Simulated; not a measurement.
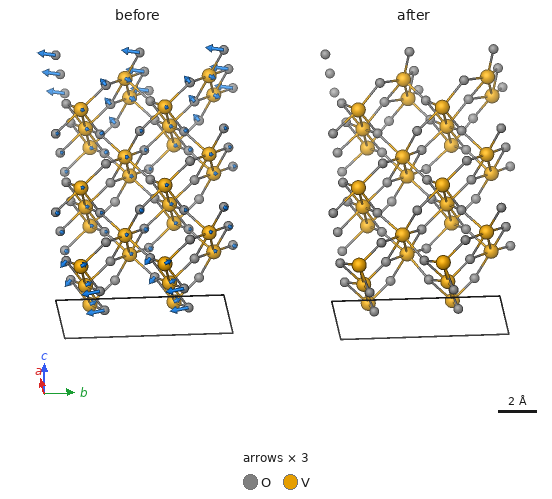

The structure of a slab of composition VO$_{2}$ (cut from the P4_2/mnm phase) before (left) and after (right) a relaxation, at one scale. The blue arrows give the displacements, 3 times their true length.

The picture is a ball-and-stick view of the 2 × 2 repeat of the cell, outlined in the plane, without the vacuum (origin shifted), seen from a free direction.

Case: (1 0 0) slab, atoms relaxed. The slab is the (1 0 0) face of VO2.

Computed with DFT PBEsol, scalar-relativistic, plane waves, PAW. Set-up: plane-wave cutoff 420 eV; k-point mesh 12 × 8 × 1; occupations gaussian; smearing width 0.1 eV; collinear spin; dipole correction; atoms relaxed in a fixed cell; force threshold 0.02 eV/Å; at most 60 steps.

> Summarise the run.

Over 4 accepted moves (6 points after the start) the energy falls by 1.614 eV per cell of the calculation. Largest force component: 4.1 eV/Å at the start, 0.014 eV/Å at the end. The line search rejected the trial step at point 3 of the run, counted from 0. 1 step only repeated the SCF at the same geometry. The largest moves relative to the structure's centre, 0.35 Å, are those of O atoms. Largest moves by element: O 0.35 Å, V 0.14 Å. The cell stays as it was. Among the contacts that change: O–V 1.918 → 1.738 Å, O–V 1.904 → 1.800 Å, O–V 1.904 → 1.986 Å, O–V 1.918 → 1.965 Å. Bond angles that change, for instance: V–O–V 94.7° → 102.2°, V–O–V 94.7° → 89.8°, V–O–V 94.7° → 92.2°.

The PBEsol relaxation behind this (18 atoms in its input) took 18 min of wall time on 2 threads of Intel Xeon Platinum 8259CL (Skylake/Cascade Lake), with a peak memory of 2 GiB. Launch command: `dft run input.yaml --threads 2 --pin off --max-ram 5120MiB --backend cpu --events-out ev --progress --plain --runs-dir out`. The host was shared with other jobs. The program was a development build.
